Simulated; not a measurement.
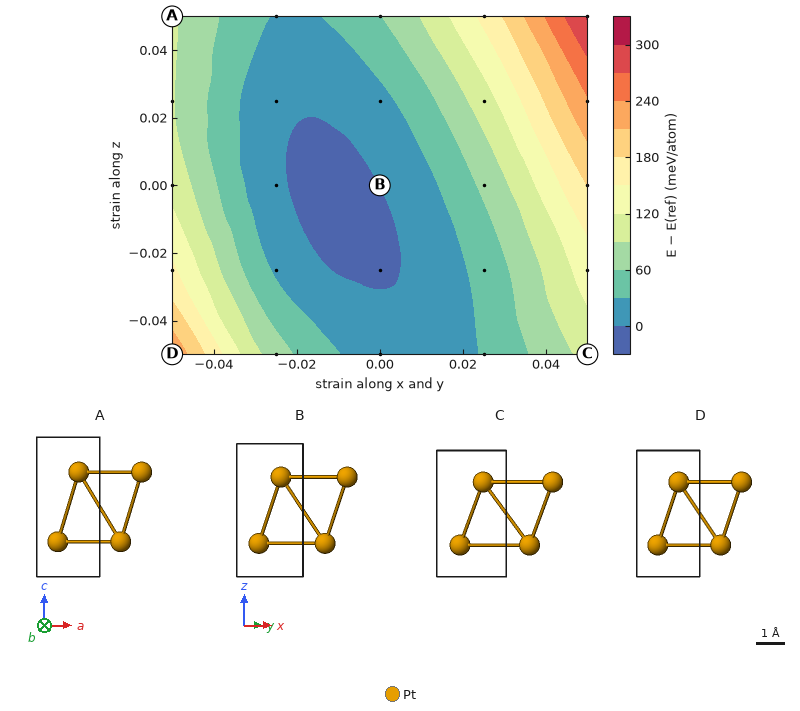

A scan of a crystal of Pt (P6_3/mmc): the cell is strained equally along x and y and separately along z, with the atoms kept at their fractional coordinates. x, y and z are the Cartesian axes of the input. The map is interpolated between the computed points (dots). The lettered frames are marked on it. The picture is a ball-and-stick view of the cell of the calculation, repeated 2 × 2 × 1 with one cell outlined, seen along the b axis.

Level of theory: DFT r2SCAN, scalar-relativistic, plane waves, PAW. (plane-wave cutoff 500 eV; k-point mesh 18 × 18 × 10; occupations gaussian; smearing width 0.15 eV; no spin polarisation). Energies (free energies at the smearing named) are counted from the cell as listed in its source, which wasn't relaxed.

Q: Describe the energy landscape.

A: In pairs of (strain along x and y; strain along z): the lowest computed point lies at (0.000, −0.025) (−3 meV/atom), the highest at (0.050, 0.050) (303 meV/atom). The valley is tilted: raising the in-plane strain is made harder by raising the strain along z. Over the ranges scanned the energy rises more along the first axis, the in-plane strain. The pressure runs from −28.4 GPa at (0.050, 0.050) to 48.0 GPa at (−0.050, −0.050). The frames lie at A (−0.050, 0.050): 94 meV/atom, B (0.000, 0.000): 0 meV/atom, C (0.050, −0.050): 99 meV/atom, D (−0.050, −0.050): 234 meV/atom.

Time and hardware: 25 of the runs behind this (r2SCAN single point; inputs of 2 atoms) needed 22 to 34 s of wall time each (median 28 s), on one thread of Intel Xeon at 2.5 GHz (Skylake/Cascade Lake). Launch command: `dft run input.yaml --threads 1 --pin off --max-ram 2560MiB --backend cpu --events-out ev --progress --plain --runs-dir out`. The hosts were shared with other jobs. The program was a development build.
